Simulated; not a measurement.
**A series of single points on C**

System: C (8 atoms in the cell).
Method: DFT PBE, scalar-relativistic, plane waves, PAW, no spin polarisation.

The 6 runs differ only in the geometry, by a shift of atoms along one path in a fixed cell. The shift s is measured from run 4: C4 moves along the Cartesian direction (1.00, 0.00, 0.00), and C3, C5, C6, C7 and C8 with it in fixed proportion. The structure derives from an entry of the Crystallography Open Database.

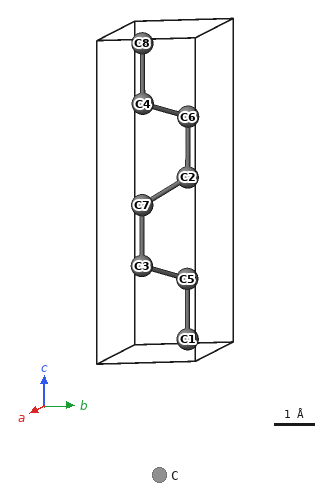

Figure 1. The structure of run 4 (ball-and-stick view of the cell of the calculation, seen slightly off an axis; atoms are numbered from 1 in the order of the input).

## Input of run 4
```yaml
crystal:
  lattice:
    - [2.5115635512, 0.0, 0.0]
    - [-1.2557817756, 2.1750778385, 0.0]
    - [0.0, 0.0, 8.3607135973]
  atoms:
    - { symbol: C, position: [0.3333333333, 0.6666666667, 0.0313659012] }
    - { symbol: C, position: [0.3333333333, 0.6666666667, 0.5313659012] }
    - { symbol: C, position: [0.6786114172, 0.3333333333, 0.2813659012] }
    - { symbol: C, position: [0.6547219162, 0.3333333333, 0.7813659012] }
    - { symbol: C, position: [0.3450320853, 0.6666666667, 0.2186340988] }
    - { symbol: C, position: [0.3216345813, 0.6666666667, 0.7186340988] }
    - { symbol: C, position: [0.6690783602, 0.3333333333, 0.4686340988] }
    - { symbol: C, position: [0.6642549731, 0.3333333333, 0.9686340988] }
basis:
  ecutwfc: 420
kpoints:
  mp_grid: { grid: [12, 12, 4] }
hamiltonian:
  xc: pbe
scf:
  occupations: { method: gaussian, width: 0.05 }
output:
  forces: true
  stress: true
  eigenvalues: true
```

Command:
```bash
dft run input.yaml --threads 2 --pin off --max-ram 5120MiB --backend cpu --events-out ev --progress --plain --runs-dir out
```

Lattice vectors (Å) and fractional positions of run 4:
```
   2.511564    0.000000    0.000000
  -1.255782    2.175078    0.000000
   0.000000    0.000000    8.360714
C   0.333333  0.666667  0.031366
C   0.333333  0.666667  0.531366
C   0.678611  0.333333  0.281366
C   0.654722  0.333333  0.781366
C   0.345032  0.666667  0.218634
C   0.321635  0.666667  0.718634
C   0.669078  0.333333  0.468634
C   0.664255  0.333333  0.968634
```

Run 5 differs from it as follows:
```diff
-    - { symbol: C, position: [0.6786114172, 0.3333333333, 0.2813659012] }
-    - { symbol: C, position: [0.6547219162, 0.3333333333, 0.7813659012] }
-    - { symbol: C, position: [0.3450320853, 0.6666666667, 0.2186340988] }
-    - { symbol: C, position: [0.3216345813, 0.6666666667, 0.7186340988] }
-    - { symbol: C, position: [0.6690783602, 0.3333333333, 0.4686340988] }
-    - { symbol: C, position: [0.6642549731, 0.3333333333, 0.9686340988] }
+    - { symbol: C, position: [0.6726390419, 0.3333333333, 0.2813659012] }
+    - { symbol: C, position: [0.6606942914, 0.3333333333, 0.7813659012] }
+    - { symbol: C, position: [0.3391827093, 0.6666666667, 0.2186340988] }
+    - { symbol: C, position: [0.3274839573, 0.6666666667, 0.7186340988] }
+    - { symbol: C, position: [0.6678725135, 0.3333333333, 0.4686340988] }
+    - { symbol: C, position: [0.6654608199, 0.3333333333, 0.9686340988] }
```

## Results, with one run withheld

```csv
run,shift s of C4 (Å),"free energy per atom, from the lowest run given (meV)",pressure (GPa),gap on the mesh (eV),force along the path (eV/Å)
1,−0.0750,17.03,0.05,3.32,2.826
2,−0.0600,12.11,0.04,3.33,2.422
3,−0.0150,1.89,0.01,3.35,1.211
4,0.0000,0.00,0.00,3.35,0.808
5,0.0150,?,?,?,?
6,0.0900,4.54,0.01,3.34,−1.615
```

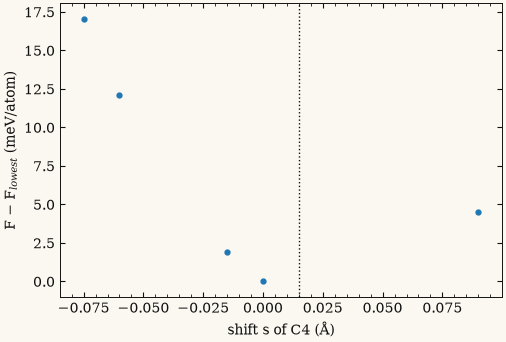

Figure 2. Free energy per atom of the runs given; the dotted line marks run 5.

Fit the runs given and predict run 5.

A cubic polynomial in the coordinate, fitted to the 5 runs given, misses them by under 0.01 meV per atom. With x = s + 0.0120, it reads F = 1.4521 − 141.25 x + 1682.4 x² − 7.6591 x³ (meV per atom). At run 5 it gives −1.14 meV per atom, and the run itself gives −1.14. The slope of the fit gives a force −dF/ds of 0.403 eV/Å along the path (summed over the atoms that move), and the printed forces give 0.404 eV/Å. The fit has its minimum at s = 0.0300 Å.

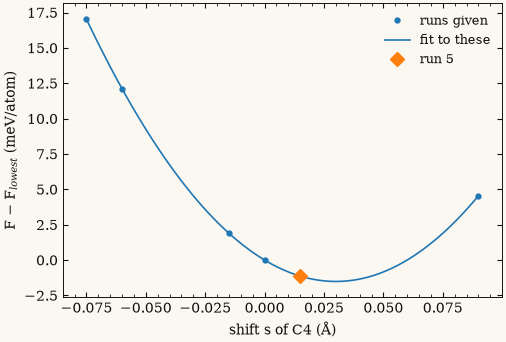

Figure 3. The fit and the withheld run.

## Output, shortened to warnings, some set-up lines, iterations and results (run 5)
```
Basis set: ecut = 420 eV, 885 PW (Γ), exchange–correlation on 36×36×120 points (8 copies of the dense FFT grid, shifted against one another)
Symmetry: 2 space group operations
k-points: 164 of 576 (time reversal used)
Initial density: superposition of atomic densities (neutral atoms: chi_scale 0, normalization atom), corrected by the library's trained network
[...]
SCF iter   1: F=—  HF=-2006.264340 eV  |F-HF|=—  |Δ(HF+E_count)|=         —  Δρ=3.82e-3  dr2=3.18e-3  ethr=1.77e-3  ⟨swp⟩=5.8  Hψ=18947  notcnv=0  defer=36
SCF iter   2: F=—  HF=-2006.263617 eV  |F-HF|=—  |Δ(HF+E_count)|=   7.23e-4  Δρ=1.71e-3  dr2=5.01e-4  ethr=9.94e-6  ⟨swp⟩=2.5  Hψ=7745  notcnv=0  defer=120
SCF iter   3: F=—  HF=-2006.263734 eV  |F-HF|=—  |Δ(HF+E_count)|=   1.17e-4  Δρ=2.19e-4  dr2=5.37e-6  ethr=1.57e-6  ⟨swp⟩=2.4  Hψ=5899  notcnv=0  defer=40
SCF iter   4: F=—  HF=-2006.263736 eV  |F-HF|=—  |Δ(HF+E_count)|=   2.53e-6  Δρ=1.21e-5  dr2=6.17e-8  ethr=1.68e-8  ⟨swp⟩=2.4  Hψ=6258  notcnv=0  defer=40
SCF iter   5: F=-2006.263736 eV  HF=-2006.263736 eV  |F-HF|=6.54e-9  |Δ(HF+E_count)|=   1.01e-8  Δρ=3.49e-6  dr2=9.32e-9  ethr=1.93e-10  ⟨swp⟩=2.2  Hψ=5871  notcnv=0  defer=40
SCF iter   6: F=-2006.263736 eV  HF=-2006.263736 eV  |F-HF|=2.61e-11  |Δ(HF+E_count)|=   1.52e-9  Δρ=1.04e-6  dr2=3.65e-10  ethr=2.91e-11  ⟨swp⟩=4.9  Hψ=13575  notcnv=0
SCF 1 converged in 6 iterations: F = -2006.263736 eV  dr2 = 3.65e-10
SCF converged after 6 iterations
Free energy (F): -2006.263736 eV
Harris-Foulkes:  -2006.263736 eV  (|F-HF|=2.61e-11)
Internal energy: -2006.263736 eV  (E = F + TS)
E sigma→0 (E₀):  -2006.263736 eV
Fermi energy:    15.158725 eV
--- Per-component energies (eV) ---
  E_band       = 136.382414
  E_kinetic    = 736.490663
  E_local      = -495.144061  (includes V_loc(G=0)·N_el)
  E_nonlocal   = 213.121974
  E_hartree    = 109.169715
  E_xc         = -389.357921
  E_vxc        = -483.350077  (∫ρ·V_xc dr)
  E_paw        = -793.593537  (= ΣΔE_a)
  E_vpaw       = -53.075537  (= ΣTr[D̂ρ^β])
  E_aug_tail   = 0.000068  (compensation charges beyond the density's cutoff)
  E_ewald      = -1386.950636
  E_smearing   = -0.000000  (= −TS)
  E_closure    = -0.000000  (closes the sum)
  Σ components = -2006.263736   (vs F -2006.263736, Δ=0.00e0)
--- Forces (eV/Å), atoms counted from 1 ---
  atom   1  C      0.00002166     0.00064963     0.00016384
  atom   2  C     -0.00002166     0.00064963     0.00016384
  atom   3  C     -0.10096447    -0.00041153    -0.00074284
  atom   4  C      0.10096447    -0.00041153    -0.00074284
  atom   5  C     -0.09888642     0.00041132     0.00068435
  atom   6  C      0.09888642     0.00041132     0.00068435
  atom   7  C     -0.02036582    -0.00064997    -0.00010673
  atom   8  C      0.02036582    -0.00064997    -0.00010673
  max |Σ_I F_I| component: 2.76e-6 eV/Å
--- Stress (GPa, compression-positive) ---
       -0.016021       0.000000       0.000000
        0.000000       0.002305       0.007973
        0.000000       0.007973       0.013218
  P = ⅓ Tr σ = -0.0002 GPa (-0.002 kbar)
```

Run times: 6 timed runs behind this (PBE single point; inputs of 8 atoms) took 7.8 to 9.6 s of wall time each (median 8.9 s), on 2 threads of Intel Xeon Platinum 8259CL (Skylake/Cascade Lake). The hosts were shared with other jobs. The program was a development build.
